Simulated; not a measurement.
The compound is NiCl₂ (space group R-3m, No. 166), taken as the end point of a relaxation with the program, DFT PBE+D3(BJ), scalar-relativistic, plane waves, PAW.

```cif
data_structure
_symmetry_space_group_name_H-M 'R-3m:H'
_symmetry_Int_Tables_number 166
_cell_length_a 3.4532
_cell_length_b 3.4532
_cell_length_c 17.1854
_cell_angle_alpha 90.000
_cell_angle_beta 90.000
_cell_angle_gamma 120.000
_cell_volume 177.48
loop_
_atom_site_label
_atom_site_type_symbol
_atom_site_symmetry_multiplicity
_atom_site_Wyckoff_symbol
_atom_site_fract_x
_atom_site_fract_y
_atom_site_fract_z
_atom_site_occupancy
Ni1 Ni 3 a 0.00000 0.00000 0.00000 1
Cl1 Cl 6 c 0.00000 0.00000 0.25713 1
```

Describe how the polyhedra about Ni are linked (bonds: Cl–Ni below 2.7 Å).

Ni: NiCl6 octahedron, sharing edges with six neighbours.

They form layers of edge-sharing octahedra parallel to (001).

Centre to centre across a shared edge: 3.45 Å.

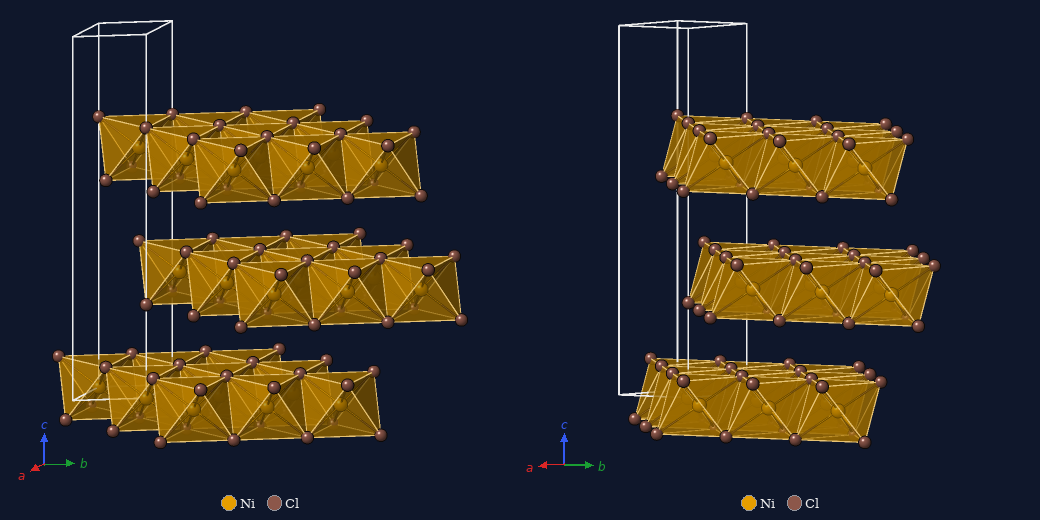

Polyhedra are drawn about Ni (bonds: Cl–Ni below 2.7 Å); other atoms are plain spheres. Two views of the same piece.

Run time: the PBE+D3(BJ) cell relaxation behind this (3 atoms in its input) took 69 s on one thread of Arm Neoverse V1. Launch command: `dft run input.yaml --threads 1 --pin off --max-ram 2560MiB --backend cpu --events-out ev --progress --plain --runs-dir out`. The host was shared, and the program was a development build.
